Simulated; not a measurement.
System: MnGa₄, space group Im-3m (No. 229).

Structure:
```xyz
5
Lattice="-2.7548 2.7548 2.7548 2.7548 -2.7548 2.7548 2.7548 2.7548 -2.7548" Properties=species:S:1:pos:R:3 pbc="T T T"
Mn    0.0000    0.0000    0.0000
Ga    1.3774    1.3774   -1.3774
Ga    1.3774   -1.3774    1.3774
Ga   -1.3774    1.3774    1.3774
Ga    1.3774    1.3774    1.3774
```

Method: one atom of a crystal moved along a line, all else fixed, by plane-wave density functional theory with PAW datasets, free energies less that of the undisturbed cell; scalar-relativistic. Level: PBEsol, collinear spin.

```
       setting                               value
   wave cutoff                              420 eV
        k mesh                            12×12×12
   occupations                            Gaussian
smearing width                             0.15 eV
       k shift              (0, 0, 0) (mesh steps)
         start                             relaxed
    moved atom                                   2
     direction  (-1, 0, 0) (Cartesian unit vector)
```

Predict the energy change against displacement. The displacement takes the values −0.45, −0.15, 0.00, 0.30 Å.

The energy rises on both sides of the starting structure, which is therefore the lowest of these points. The energy change is 0.8181 eV/cell at displacement −0.45 Å and 0.3449 eV/cell at 0.30 Å; the lowest computed point is at displacement 0.00 Å (0.0000 eV/cell).

| displacement (Å) | energy change (eV/cell) |
| --- | --- |
| −0.45 | 0.8181 |
| −0.15 | 0.0836 |
| 0.00 | 0.0000 |
| 0.30 | 0.3449 |

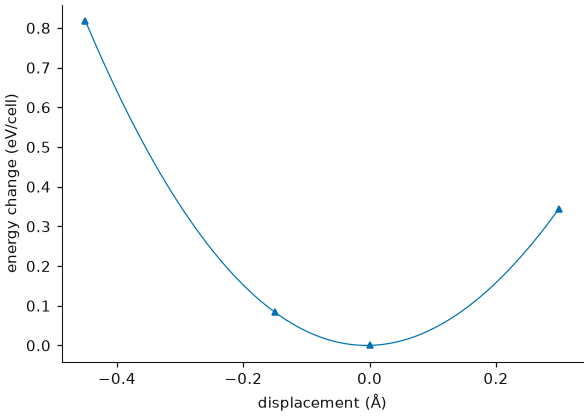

Keep in mind: state may not be the lowest.

Timing: 4 of the runs behind this (PBEsol single point; inputs of 5 atoms) took 16 s to 3.1 min of wall time each, on one thread of AMD EPYC 9R45 (Zen 5). Launch command: `dft run input.yaml --threads 1 --pin off --max-ram 2560MiB --backend cpu --events-out ev --progress --plain --runs-dir out`. The hosts were shared, and the program was a development build.
